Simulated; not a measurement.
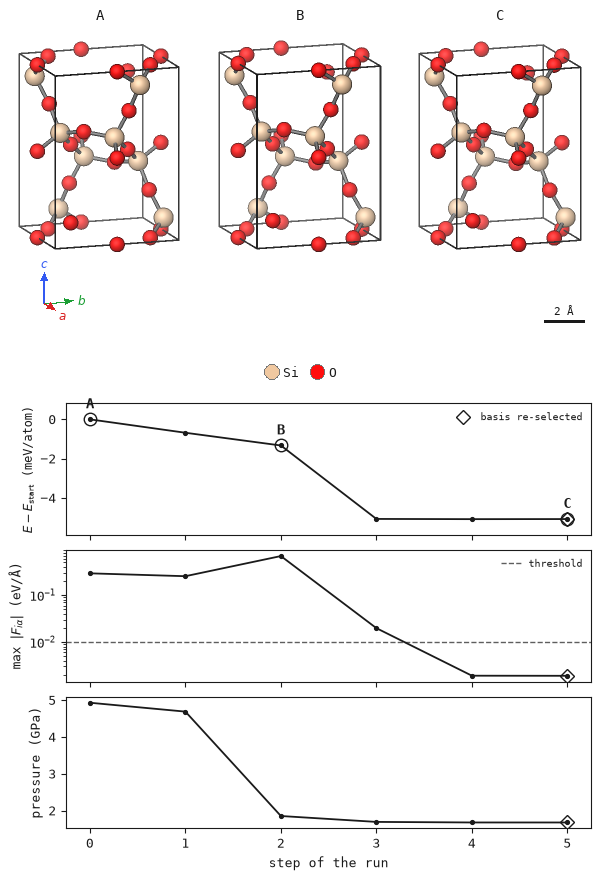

Frames of a relaxation of solid SiO$_{2}$ (set up in Cmce), marked on the history of the run. The picture is a ball-and-stick view of the cell of the calculation, seen slightly off an axis.

Case: volume × 0.97, shape and atoms relaxed.

The calculation used an electronic-structure code, DFT r2SCAN, scalar-relativistic, plane waves, PAW.

Input file:
```yaml
crystal:
  lattice:
    - [4.4876210273, -5.0268572761, 0.0]
    - [4.4876210273, 5.0268572761, 0.0]
    - [0.0, 0.0, 8.8665571404]
  atoms:
    - { symbol: Si, position: [0.3052533338, 0.0348816137, 0.9079587736] }
    - { symbol: Si, position: [0.4651183863, 0.1947466662, 0.5920412264] }
    - { symbol: Si, position: [0.0348816137, 0.3052533338, 0.0920412264] }
    - { symbol: Si, position: [0.1947466662, 0.4651183863, 0.4079587736] }
    - { symbol: Si, position: [0.9651183863, 0.6947466662, 0.9079587736] }
    - { symbol: Si, position: [0.6947466662, 0.9651183863, 0.0920412264] }
    - { symbol: Si, position: [0.8052533338, 0.5348816137, 0.5920412264] }
    - { symbol: Si, position: [0.5348816137, 0.8052533338, 0.4079587736] }
    - { symbol: O, position: [0.8206918439, 0.8206918439, 0.0] }
    - { symbol: O, position: [0.6350346497, 0.8649653503, 0.25] }
    - { symbol: O, position: [0.6793081561, 0.6793081561, 0.5] }
    - { symbol: O, position: [0.324918719, 0.675081281, 0.3805931656] }
    - { symbol: O, position: [0.1350346497, 0.3649653503, 0.25] }
    - { symbol: O, position: [0.8649653503, 0.6350346497, 0.75] }
    - { symbol: O, position: [0.1793081561, 0.1793081561, 0.0] }
    - { symbol: O, position: [0.3649653503, 0.1350346497, 0.75] }
    - { symbol: O, position: [0.0, 0.5, 0.0] }
    - { symbol: O, position: [0.175081281, 0.824918719, 0.8805931656] }
    - { symbol: O, position: [0.675081281, 0.324918719, 0.6194068344] }
    - { symbol: O, position: [0.824918719, 0.175081281, 0.1194068344] }
    - { symbol: O, position: [0.3206918439, 0.3206918439, 0.5] }
    - { symbol: O, position: [0.5, 0.0, 0.0] }
    - { symbol: O, position: [0.0, 0.5, 0.5] }
    - { symbol: O, position: [0.5, 0.0, 0.5] }
basis:
  ecutwfc: 500
kpoints:
  mp_grid: { grid: [4, 4, 4] }
hamiltonian:
  xc: r2scan
scf:
  occupations: { method: gaussian, width: 0.02 }
output:
  forces: true
  stress: true
  eigenvalues: true
relax:
  adjacent_minimum: "off"
  f_tol: 0.01
  max_steps: 30
  cell: { stress_tol: 0.1, fix: [volume] }
```

Launched with:
```bash
dft run input.yaml --threads 4 --pin off --max-ram 10240MiB --backend cpu --events-out ev --progress --plain --runs-dir out
```

Question: Describe the path.

Answer: After 4 accepted moves (5 points after the start) the energy has fallen by 5.1 meV per atom. The largest force component goes from 0.29 to 0.0019 eV/Å. Pressure: 4.93 GPa at the start and 1.68 GPa at the end. At 1 point the geometry stayed and the basis and grid were re-selected for the new cell (energy shift of less than 0.05 meV per atom at most each time). The largest moves relative to the cell, 0.14 Å, are those of O9, O11, O15 and O21. O21 goes along [1 1 0]. Largest moves by element: O 0.14 Å, Si 0.04 Å. The drawn cell changes at constant volume: a = b 6.739 → 6.730 Å (−0.1 %), c 8.867 → 8.870 Å (0.0 %), γ 96.5° → 95.3°. Among the contacts that change: Si1–O18 1.597 → 1.613 Å, Si1–O15 1.587 → 1.597 Å. Bond angles that change, for instance: Si4–O12–Si8 145.9° → 138.5°, Si6–O10–Si8 165.3° → 160.3°, Si2–O21–Si4 174.0° → 178.2°. The space group stays Cmce (No. 64). The run took 3.1 min on 4 threads of Oxide Virtual Turin-like Processor (Zen 5), with other jobs on the host, peak memory 2.3 GiB. Energy changes below include the shifts from bases selected anew. From step 0 to 2: O atoms move most (0.13 Å), energy −1.3 meV per atom. From step 2 to 5: O atoms move most (0.05 Å), energy −3.7 meV per atom.

| step | E − E(0), meV/atom | largest force component, eV/Å | pressure, GPa | note |
| --- | --- | --- | --- | --- |
| 0 | 0.00 | 0.2927 | 4.93 |  |
| 1 | -0.68 | 0.2542 | 4.69 |  |
| 2 | -1.33 | 0.6845 | 1.85 |  |
| 3 | -5.07 | 0.0198 | 1.69 |  |
| 4 | -5.08 | 0.0019 | 1.68 |  |
| 5 | -5.07 | 0.0019 | 1.68 | same geometry, new basis |
